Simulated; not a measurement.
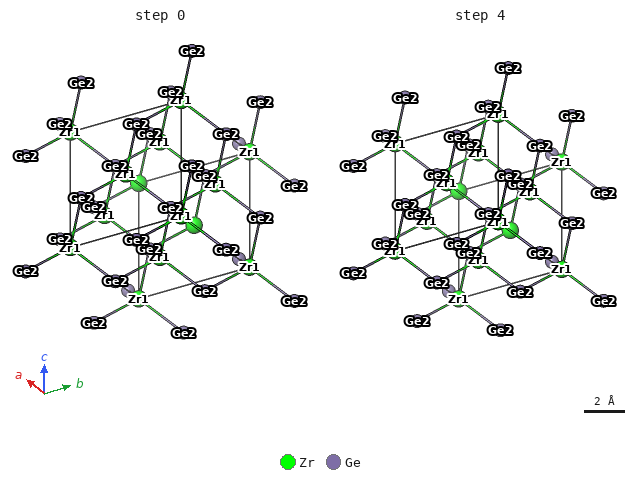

The structure of a crystal of ZrGe (a generated structure, set up in F-43m) (coarse preliminary run) before (left) and after (right) a relaxation, at one scale.

Style: ball-and-stick. Shown: the conventional cell (4 times the calculation's cell), from a free direction. Lengths and directions refer to the drawn axes.

Case: Si → Zr on all its sites, cell and atoms relaxed.

Theory: DFT PBE, scalar-relativistic, plane waves, PAW. Set-up: plane-wave cutoff 420 eV; k-point mesh 6 × 6 × 6; occupations gaussian; smearing width 0.1 eV; no spin polarisation; cell and atoms relaxed; force threshold 0.05 eV/Å; at most 60 steps.

**Describe what moved and what it gained.**

The atoms keep their places relative to the cell (all moves are under 0.005 Å). The volume changes by −19.4 %, with a = b = c 6.597 → 6.140 Å (−6.9 %). Among the contacts that change: Zr1–Ge2 2.857 → 2.659 Å. The space group stays F-43m (No. 216). After 3 accepted moves (4 points after the start) the energy has fallen by 226 meV per atom. All forces vanish by symmetry, so only the cell relaxes. The pressure goes from −8.63 to −0.15 GPa. The SCF was repeated once at an unchanged geometry on a basis and grid sized afresh for the cell, which shifted the energy by 0.5 meV per atom at most. Cost: 16 s on 1 thread of AMD EPYC 7R43 64-Core Processor (Zen 3) (shared host), peak memory 0.4 GiB.
